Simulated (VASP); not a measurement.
# Energy of KBr along an even scaling of the cell

System: KBr (2 atoms in the cell).
Method: Kohn-Sham DFT of a periodic cell, PBEsol, VASP PAW PBE potentials, recommended, no spin polarisation (VASP 6.6.1).

The 7 runs differ only in the geometry, by an even scaling of the cell at fixed fractional positions. The structure derives from an entry of the Crystallography Open Database.

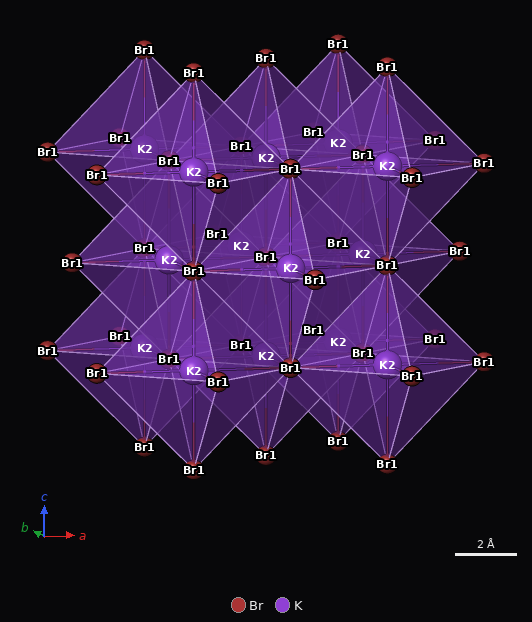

Figure 1. The structure of run 4 (polyhedral view of the cell 4 times as large as that of the calculation, set on its symmetry axes, seen slightly off an axis; polyhedra are completed across the faces of the cell; atoms are numbered from 1 in the order of the input).

### INCAR of run 4
```
SYSTEM = KBr
PREC = Accurate
ENCUT = 520
EDIFF = 1E-7
ISMEAR = -1
SIGMA = 0.05
LREAL = .False.
LASPH = .True.
NELM = 80
ALGO = Normal
ISIF = 2
LWAVE = .False.
LCHARG = .False.
GGA = PS
NBANDS = 15
```

### KPOINTS of run 4
```
Automatic mesh
0
Gamma
  7 7 7
  0 0 0
```

### POSCAR of run 4
```
KBr
1.0
    0.0000000000      3.3000000000      3.3000000000
    3.3000000000      0.0000000000      3.3000000000
    3.3000000000      3.3000000000      0.0000000000
Br K
1 1
Direct
    0.5000000000      0.5000000000      0.5000000000
    0.0000000000      0.0000000000      0.0000000000
```

Command:
```bash
cat potpaw_PBE.64/Br/POTCAR potpaw_PBE.64/K_sv/POTCAR > POTCAR
mpirun -np 1 vasp_std > vasp.out
```

Run 6 differs from it as follows:
```diff
-    0.0000000000      3.3000000000      3.3000000000
-    3.3000000000      0.0000000000      3.3000000000
-    3.3000000000      3.3000000000      0.0000000000
+    0.0000000000      3.3434260326      3.3434260326
+    3.3434260326      0.0000000000      3.3434260326
+    3.3434260326      3.3434260326      0.0000000000
```

### Results, with one run withheld

| run | volume per atom (Å³) | free energy per atom, from the lowest run given (meV) | pressure (GPa) | gap on the mesh (eV) |
| --- | --- | --- | --- | --- |
| 1 | 33.781 | 3.33 | 0.73 | 4.44 |
| 2 | 34.500 | 0.86 | 0.35 | 4.38 |
| 3 | 35.218 | 0.00 | 0.02 | 4.33 |
| 4 | 35.937 | 0.56 | −0.28 | 4.28 |
| 5 | 36.656 | 2.37 | −0.55 | 4.23 |
| 6 | 37.374 | ? | ? | ? |
| 7 | 38.093 | 9.21 | −0.99 | 4.14 |

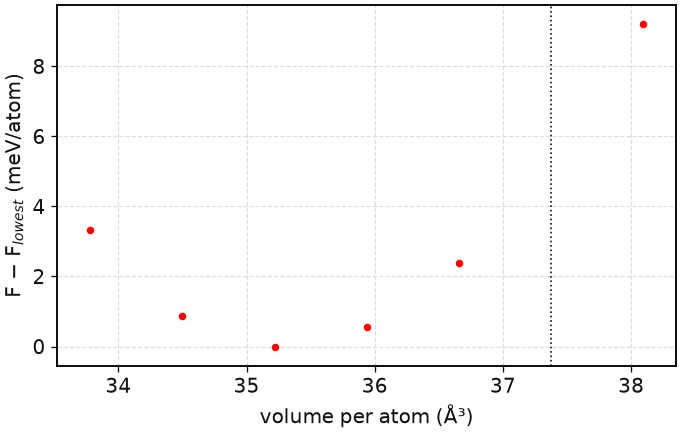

Figure 2. Free energy per atom of the runs given; the dotted line marks run 6.

Fit the runs given and predict run 6.

A cubic polynomial in V^(−2/3) (the Birch–Murnaghan form), fitted to the 6 runs given, misses them by under 0.01 meV per atom. With x = V^(−2/3) − 0.09232 Å⁻², it reads F = 0.17481 − 561.77 x + 4.3574e+05 x² + 2.3254e+06 x³ (meV per atom). At run 6 it gives 5.30 meV per atom, and the run itself gives 5.30. The slope of the fit gives a pressure −dF/dV of −0.77 GPa there, and the run prints −0.78 GPa. The fit has its minimum at 35.281 Å³ per atom, where V d²F/dV² gives 15.4 GPa: the bulk modulus at this level, since symmetry fixes the shape and the positions. The gap on the mesh goes, without turning, from 4.44 eV in run 1 to 4.14 eV in run 7; run 6 has 4.19 eV. These are gaps of this functional on this mesh, which can miss the band edges; they aren't the measured gap.

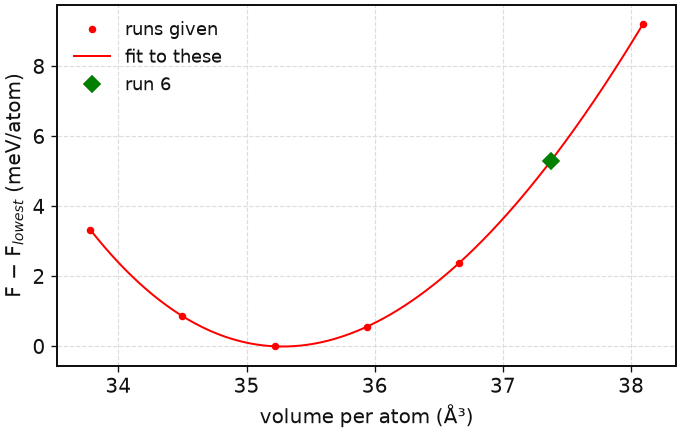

Figure 3. The fit and the withheld run.

### OSZICAR and lines of OUTCAR (run 6)
```
N       E                     dE             d eps       ncg     rms          rms(c)
DAV:   1     0.952800573869E+02    0.95280E+02   -0.67435E+03   600   0.928E+02
DAV:   2    -0.465850393433E+00   -0.95746E+02   -0.89461E+02   775   0.225E+02
DAV:   3    -0.641776705826E+01   -0.59519E+01   -0.59248E+01   832   0.488E+01
DAV:   4    -0.662153230928E+01   -0.20377E+00   -0.20372E+00   931   0.816E+00
DAV:   5    -0.662337517201E+01   -0.18429E-02   -0.18428E-02   818   0.804E-01    0.284E+00
DAV:   6    -0.645424376585E+01    0.16913E+00   -0.20753E-01   768   0.225E+00    0.209E+00
DAV:   7    -0.644058557010E+01    0.13658E-01   -0.92191E-02   796   0.164E+00    0.104E+00
DAV:   8    -0.644851457088E+01   -0.79290E-02   -0.11179E-02   722   0.767E-01    0.150E-01
DAV:   9    -0.644892292042E+01   -0.40835E-03   -0.54722E-04   810   0.137E-01    0.802E-02
DAV:  10    -0.644931806595E+01   -0.39515E-03   -0.45987E-04   635   0.117E-01    0.245E-02
DAV:  11    -0.644932195196E+01   -0.38860E-05   -0.20319E-05   942   0.211E-02    0.612E-03
DAV:  12    -0.644932508226E+01   -0.31303E-05   -0.30262E-06   642   0.112E-02    0.776E-03
DAV:  13    -0.644932526020E+01   -0.17794E-06   -0.10231E-06   782   0.483E-03    0.816E-04
DAV:  14    -0.644932534328E+01   -0.83086E-07   -0.12511E-07   611   0.217E-03
   1 F= -.64493253E+01 E0= -.64493253E+01  d E =-.711899E-11
[... from OUTCAR:]
  free energy    TOTEN  =        -6.44932534 eV
  energy without entropy =       -6.44932534  energy(sigma->0) =       -6.44932534
 E-fermi :  -0.7974     XC(G=0):  -7.3817     alpha+bet : -6.1685
  free  energy   TOTEN  =        -6.4493253433 eV
  energy  without entropy=       -6.4493253433  energy(sigma->0) =       -6.44932534
```

Wall-clock times with 2 atoms in the input: PBEsol single point, 14 s; PBEsol equation of state (6 runs), 15 to 21 s each. They ran on one MPI rank of Intel Xeon Platinum 8488C (Sapphire Rapids). Each time covers all that its run computed. The hosts were shared with other jobs, which can slow a run.
